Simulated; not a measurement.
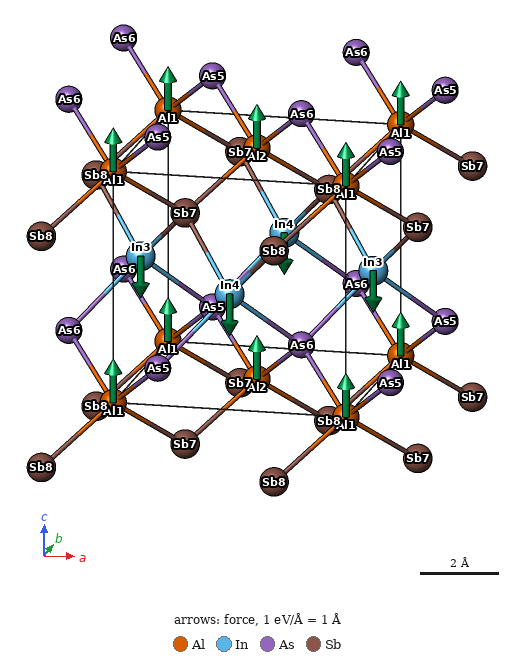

Starting geometry of a crystal of AlInSbAs (set up in Pmm2) with the computed forces as green arrows. Style: ball-and-stick. Shown: the cell of the calculation, slightly off an axis.

Case: 2 of 4 Sb sites taken by As, cell and atoms relaxed.

Level of theory: DFT PBE, scalar-relativistic, plane waves, PAW. Set-up: plane-wave cutoff 420 eV; k-point mesh 6 × 6 × 6; occupations gaussian; smearing width 0.01 eV; no spin polarisation; cell and atoms relaxed; force threshold 0.015 eV/Å; at most 60 steps.

Question: What follows when this structure is relaxed?

Answer: It isn't relaxed: the largest force vector, on Al atoms, is 1.19 eV/Å. The atoms end up moving mostly along the starting forces (cosine between the two patterns 1.00). The largest moves relative to the cell, 0.11 Å, are those of In3 and In4. In3 goes along −c. Largest moves by element: In 0.11 Å, Al 0.11 Å. Sb and As stay in place. The volume changes by +0.1 %, with a = b 6.181 → 6.179 Å (0.0 %), c 6.196 → 6.204 Å (+0.1 %), γ 90.0° → 89.4°. Among the contacts that change: Al1–Sb7 2.610 → 2.676 Å, In3–Sb7 2.751 → 2.815 Å, Al1–As5 2.610 → 2.546 Å, In3–As5 2.751 → 2.692 Å. Among the angles between lasting bonds that change: In3–Sb7–In4 105.2° → 101.0°, Sb7–In3–Sb8 105.2° → 101.0°, In3–As6–In4 105.2° → 109.3°. The space group stays Pmm2 (No. 25). Over 4 accepted moves (5 points after the start) the energy falls by 31.9 meV per atom. Largest force component: 1.2 eV/Å at the start, 0.0086 eV/Å at the end. The pressure goes from 0.51 to 0.00 GPa. At 1 point the geometry stayed and the basis and grid were re-selected for the new cell (energy shift of less than 0.05 meV per atom at most each time). The run took 3.2 min on 1 thread of Intel(R) Xeon(R) 6975P-C (Granite Rapids), on a shared host, peak memory 0.82 GiB.
